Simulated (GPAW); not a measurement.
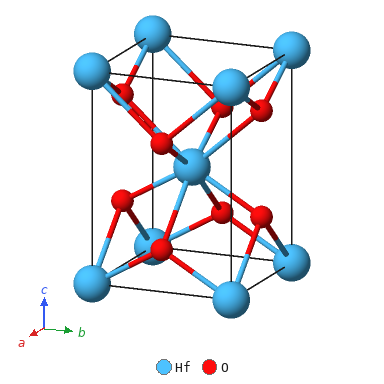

System: HfO₂, space group P4_2/nmc (No. 137). The picture shows the conventional cell.

The given structure:
```cif
data_structure
_symmetry_space_group_name_H-M 'P 1'
_symmetry_Int_Tables_number 1
_cell_length_a 3.5580
_cell_length_b 3.5580
_cell_length_c 5.1719
_cell_angle_alpha 90.000
_cell_angle_beta 90.000
_cell_angle_gamma 90.000
_cell_volume 65.47
loop_
_atom_site_label
_atom_site_type_symbol
_atom_site_fract_x
_atom_site_fract_y
_atom_site_fract_z
_atom_site_occupancy
Hf1 Hf 0.00000 0.00000 0.00000 1
Hf2 Hf 0.50000 0.50000 0.50000 1
O1 O 0.00000 0.50000 0.19721 1
O2 O 0.50000 0.00000 0.30279 1
O3 O 0.50000 0.00000 0.80279 1
O4 O 0.00000 0.50000 0.69721 1
```

Method: PAW DFT in plane waves, on a grid or in atomic orbitals, no spin polarisation; energies at scaled volumes of the given cell, shape and fractions fixed, counted from the fit's minimum, third-order Birch-Murnaghan fit (GPAW 26.7.0). Level: LDA.

k mesh 5×5×4; occupations Fermi–Dirac; smearing width 0.05 eV; potentials GPAW PAW data sets (gpaw data 1.2.1); wave cutoff 800 eV; program settings basis pw.

What does the calculation give for the energy and pressure against volume? The volume takes the values 10.26, 10.48, 10.69, 10.91, 11.13, 11.35, 11.57 Å³/atom.

A third-order Birch–Murnaghan fit gives V0 = 10.70 Å³/atom, B0 = 278 GPa and B′ = 4.3. The energy is 16.69 meV/atom at volume 10.26 Å³/atom and 53.70 meV/atom at 11.57 Å³/atom; the lowest computed point is at volume 10.69 Å³/atom (−0.01 meV/atom). The pressure falls from 12.52 GPa at volume 10.26 Å³/atom to −18.59 GPa at 11.57 Å³/atom, and changes sign near 10.69 Å³/atom.

```json
{"volume (Å³/atom)": "10.26", "energy (meV/atom)": "16.69", "pressure (GPa)": "12.52"}
{"volume (Å³/atom)": "10.48", "energy (meV/atom)": "4.04", "pressure (GPa)": "5.85"}
{"volume (Å³/atom)": "10.69", "energy (meV/atom)": "-0.01", "pressure (GPa)": "-0.14"}
{"volume (Å³/atom)": "10.91", "energy (meV/atom)": "3.70", "pressure (GPa)": "-5.52"}
{"volume (Å³/atom)": "11.13", "energy (meV/atom)": "14.32", "pressure (GPa)": "-10.35"}
{"volume (Å³/atom)": "11.35", "energy (meV/atom)": "31.22", "pressure (GPa)": "-14.70"}
{"volume (Å³/atom)": "11.57", "energy (meV/atom)": "53.70", "pressure (GPa)": "-18.59"}
```

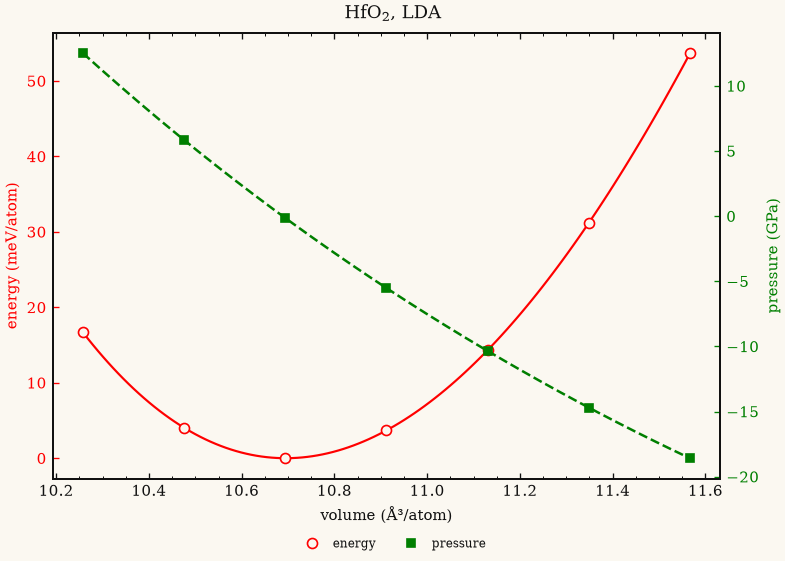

Caveats: the atomic fractions, and in a volume scan the shape, are frozen while scaling, which makes layered, chain and framework solids too stiff.

Cost: the LDA equation of state behind this (6 atoms in its input) needed 5.6 min (wall time) on one thread of Arm Neoverse V2. The host was shared, so the time is rough.
